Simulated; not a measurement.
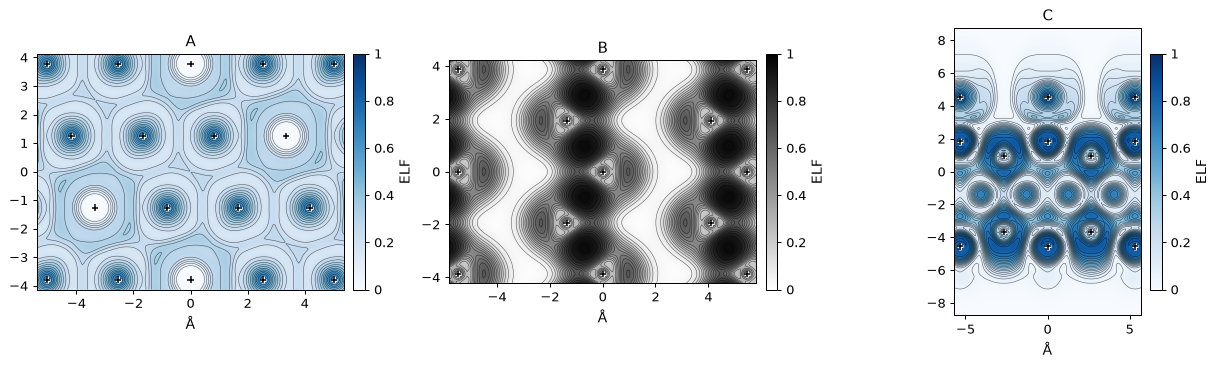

The ELF of 3 systems, each on a plane through atoms (crosses mark nuclei in the plane).

All numbers below come from DFT PBE, scalar-relativistic, plane waves, PAW.

System 1: Si, the (101) plane of the conventional cell. Space group Fd-3m.

```
Si
1.0
     5.46976    0.00000    0.00000
     0.00000    5.46976    0.00000
     0.00000    0.00000    5.46976
Si
8
Cartesian
  0.0000 0.0000 0.0000
  2.7349 2.7349 0.0000
  2.7349 0.0000 2.7349
  0.0000 2.7349 2.7349
  1.3674 1.3674 1.3674
  4.1023 4.1023 1.3674
  4.1023 1.3674 4.1023
  1.3674 4.1023 4.1023
```

System 2: Hf$_{6}$Si$_{4}$Ag (slab), the (11̄0) plane of the calculation cell, a cut from vacuum to vacuum. Relaxed with some atoms or directions held in place (force components of up to 1.3 eV/Å remain); computed without spin polarisation.

```yaml
crystal:
  lattice:
    - [5.19315, 0.00000, 0.00000]
    - [-2.59658, 4.65542, 0.00000]
    - [0.00000, 0.00000, 25.38915]
  atoms:
    - { symbol: Hf, position: [0.25000, 0.50000, 0.33479] }
    - { symbol: Si, position: [0.75000, 0.00000, 0.36893] }
    - { symbol: Si, position: [0.25000, 0.00000, 0.36893] }
    - { symbol: Hf, position: [0.75000, 0.50000, 0.40307] }
    - { symbol: Hf, position: [0.09172, 0.18338, 0.45968] }
    - { symbol: Hf, position: [0.40828, 0.81662, 0.45968] }
    - { symbol: Hf, position: [0.75000, 0.50000, 0.51948] }
    - { symbol: Si, position: [0.25000, 0.00000, 0.55178] }
    - { symbol: Si, position: [0.75000, 0.00000, 0.55172] }
    - { symbol: Hf, position: [0.25000, 0.50000, 0.58692] }
    - { symbol: Ag, position: [0.25000, 0.50000, 0.69391] }
```

System 3: Ni$_{3}$Sn, the (110) plane of the conventional cell. Space group R-3m; changed on purpose from its base cell (biaxial strain in the a-b plane, c and atoms relaxed: +4.0 %); computed pressure about −7 GPa in this cell; computed without spin polarisation.

```
CELL_PARAMETERS angstrom
3.08773 -3.08773 0.00000
0.00000 3.08773 3.08773
-5.81614 -5.81614 5.81614
ATOMIC_POSITIONS crystal
Ni 0.00000 0.00000 0.50000
Ni 0.33333 0.66667 0.16667
Ni 0.66667 0.33333 0.83333
Ni 0.00000 0.00000 0.25277
Ni 0.66667 0.33333 0.58610
Ni 0.33333 0.66667 0.91943
Ni 0.66667 0.33333 0.08057
Ni 0.00000 0.00000 0.74723
Ni 0.33333 0.66667 0.41390
Sn 0.00000 0.00000 0.00000
Sn 0.66667 0.33333 0.33333
Sn 0.33333 0.66667 0.66667
```

**Match each panel to its system.**

Panel A is system 3, Ni$_{3}$Sn: the plane holds Ni and Sn. Ni–Ni (2.49 Å): the ELF is about 0.25 at the midpoint; no localised pair shows between them. Panel B is system 1, Si: the plane holds Si. Si–Si (2.37 Å): the ELF peaks at about 0.95 between the atoms; a covalent bond. Panel C is system 2, Hf$_{6}$Si$_{4}$Ag: the plane holds Hf, Si and Ag. Hf–Ag (2.72 Å): the ELF is about 0.35 at the midpoint.

Wall-clock times: PBE single point (2 atoms), 8.2 s on 4 threads of Intel Xeon at 2.5 GHz (Skylake/Cascade Lake); PBE cell relaxation (4 atoms), 5.4 min on one thread of Arm Neoverse V1; PBE relaxation (11 atoms), 30 min on one thread of Arm Neoverse V1. Launch command of the longest: `dft run input.yaml --threads 1 --pin off --max-ram 2560MiB --backend cpu --events-out ev --progress --plain --runs-dir out`. The times give a sense of scale, and aren't a controlled comparison. The hosts were shared, so the times are rough. The program was a development build.
